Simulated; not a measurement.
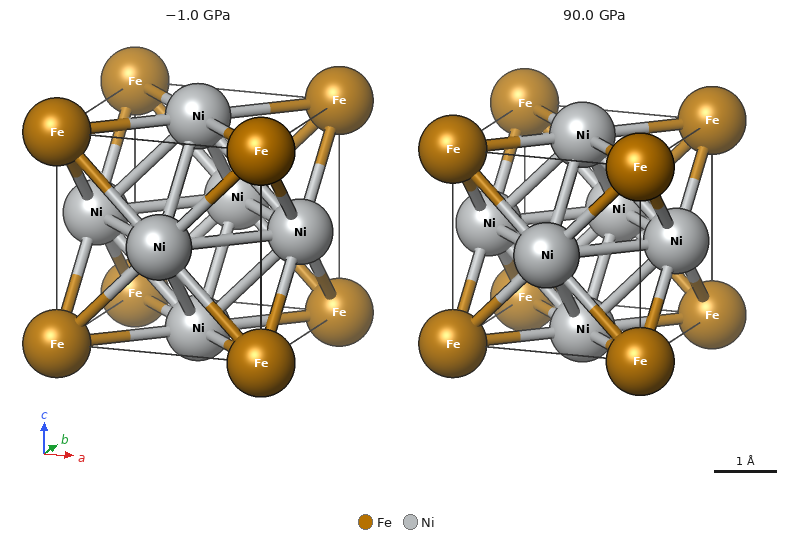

A crystal of FeNi$_{3}$ (set up in Pm-3m), relaxed (cell and atoms) at several target pressures. The picture shows the first and the last member. The picture is a ball-and-stick view of the cell of the calculation, seen slightly off an axis.

Computed with an electronic-structure code: DFT PBE, scalar-relativistic, plane waves, PAW. (plane-wave cutoff 420 eV; k-point mesh 12 × 12 × 12 at −1.0 to 50.0, 14 × 14 × 14 at 90.0 GPa; occupations gaussian; smearing width 0.1 eV; collinear spin; cell and atoms relaxed; force threshold 0.008 eV/Å)

```
pressure (GPa)  volume (Å³/atom)  a (Å)
          −1.0            11.182  3.550
           0.0            11.125  3.544
           1.0            11.070  3.538
           4.0                 ?      ?
          12.0            10.546  3.481
          25.0            10.069  3.428
          50.0             9.392  3.349
          90.0             8.647  3.258
```

Estimate the missing row from the others, and compare with the calculation.

Murnaghan's form V = V₀(1 + B′P/B₀)^(−1/B′), with V₀ = 11.125 Å³ from the row at zero pressure, fits the other rows with B₀ = 202 GPa and B′ = 4.17 (largest miss 0.007 Å³). At 4.0 GPa it gives 11.125 × (1 + 4.17 × 4.0/202)^(−1/4.17) = 10.915 Å³ per atom. The calculation gives 10.909 Å³/atom (a = 3.521 Å). The estimate is 0.006 Å³/atom too high. From the first member to the last: Fe–Ni 2.510 → 2.304 Å, Ni–Ni 2.510 → 2.304 Å.

The whole series:

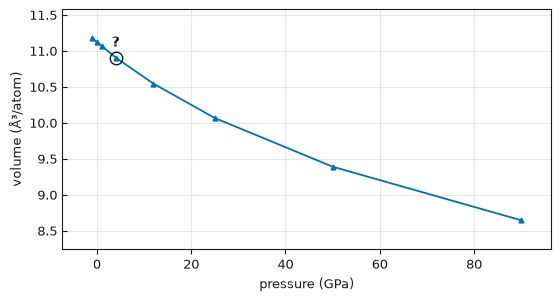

The cells carry a magnetic moment (5.0 to 4.5 μB per cell, summed over the sites, first to last member); only the order that this cell allows was tried.

Run times: 8 of the runs behind this (inputs of 4 atoms) took 55 s to 2.2 min of wall time each (median 97 s), on one thread of Intel Xeon 6975P-C (Granite Rapids) or Intel Xeon Platinum 8375C (Ice Lake). Of these: PBE cell relaxation, 74 s. Launch command: `dft run input.yaml --threads 1 --pin off --max-ram 2560MiB --backend cpu --events-out ev --progress --plain --runs-dir out`. The hosts were shared, and the program was a development build.
